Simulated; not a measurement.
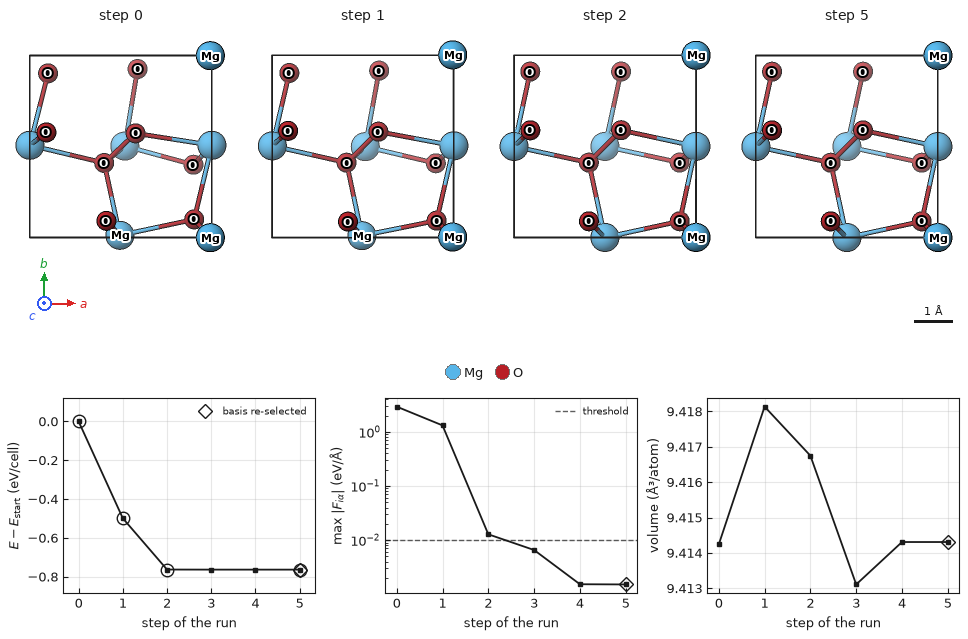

Frames of a relaxation of solid MgO2 (set up in P1), marked on the history of the run. Style: ball-and-stick. Shown: the cell of the calculation, along the c axis.

Case: all atoms moved at random, sigma 0.05 Å for each component; relaxed back.

Theory: DFT r2SCAN, scalar-relativistic, plane waves, PAW.

Input
```yaml
crystal:
  lattice:
    - [4.8341733805, 0.0, 0.0]
    - [0.0, 4.8341733805, 0.0]
    - [0.0, 0.0, 4.8341733805]
  atoms:
    - { symbol: Mg, position: [-0.0001063252, 0.5070221924, 0.5066573468] }
    - { symbol: Mg, position: [0.5213422495, 0.5026911513, 0.0127597611] }
    - { symbol: Mg, position: [0.4943101686, 0.0124497582, 0.487359404] }
    - { symbol: Mg, position: [-0.0084664383, -0.0009337884, -0.0155407387] }
    - { symbol: O, position: [0.4205591451, 0.0916358824, 0.918273403] }
    - { symbol: O, position: [0.0999139701, 0.9020900187, 0.4114443636] }
    - { symbol: O, position: [0.8986762975, 0.3999657779, 0.0922886821] }
    - { symbol: O, position: [0.5806901625, 0.5723978533, 0.5744943008] }
    - { symbol: O, position: [0.4080729472, 0.4098052205, 0.4222314589] }
    - { symbol: O, position: [0.0909199957, 0.5774827173, 0.9084009143] }
    - { symbol: O, position: [0.9026505205, 0.0994821133, 0.5886481147] }
    - { symbol: O, position: [0.5914373068, 0.9259111033, 0.0929829894] }
basis:
  ecutwfc: 500
kpoints:
  mp_grid: { grid: [6, 6, 6] }
hamiltonian:
  xc: r2scan
scf:
  occupations: { method: gaussian, width: 0.05 }
output:
  forces: true
  stress: true
  eigenvalues: true
  write_density: true
  write_potential: true
  elf: true
  volumetric_format: npy
relax:
  adjacent_minimum: "off"
  f_tol: 0.01
  max_steps: 80
  cell: { stress_tol: 0.1 }
```

Launched with:
```bash
dft run input.yaml --threads 2 --pin off --max-ram 5120MiB --backend cpu --events-out ev --progress --plain --runs-dir out
```

**What happens along the run?**

The largest move is that of Mg2, 0.12 Å roughly along [−2 0 −1]. Largest moves by element: Mg 0.12 Å, O 0.11 Å. The lattice vectors keep their values. Some distances before and after: Mg2–O7 1.929 → 2.078 Å, Mg3–O8 2.208 → 2.078 Å, O8–O9 1.362 → 1.488 Å, O6–O11 1.598 → 1.488 Å. Bond angles that change, for instance: O8–Mg2–O9 171.7° → 180.0°, Mg1–O8–O9 115.1° → 108.3°, O5–Mg4–O12 173.4° → 180.0°. The space group (tolerance 0.01 Å) goes from P1 (No. 1) to Pa-3 (No. 205). Over 4 accepted moves (5 points after the start) the energy falls by 0.763 eV per cell of the calculation. Largest force component: 2.9 eV/Å at the start, 0.0015 eV/Å at the end. Pressure: 2.65 GPa at the start and 0.00 GPa at the end. At 1 point the geometry stayed and the basis and grid were re-selected for the new cell (energy shift of less than 0.05 meV per cell of the calculation at most each time). Energy changes below include the shifts from bases selected anew. From step 0 to 1: O8 moves most (0.06 Å), energy −0.499 eV per cell of the calculation. From step 1 to 2: Mg atoms move most (0.08 Å), energy −0.264 eV per cell of the calculation. From step 2 to 5: energy −0.4 meV per cell of the calculation.

```tsv
step	E − E(0), meV/atom	largest force component, eV/Å	pressure, GPa	volume, Å³/atom	note
0	0.00	2.9306	2.65	9.414	
1	-41.57	1.3186	0.96	9.418	
2	-63.57	0.0128	-0.04	9.417	
3	-63.60	0.0065	0.01	9.413	
4	-63.60	0.0015	0.00	9.414	
5	-63.60	0.0015	0.00	9.414	same geometry, new basis
```

Timing: the r2SCAN cell relaxation behind this (12 atoms in its input) needed 3.1 min on 2 threads of Intel Xeon 6975P-C (Granite Rapids), with a peak memory of 1.1 GiB. The host was shared, so the time is rough. The program was a development build.
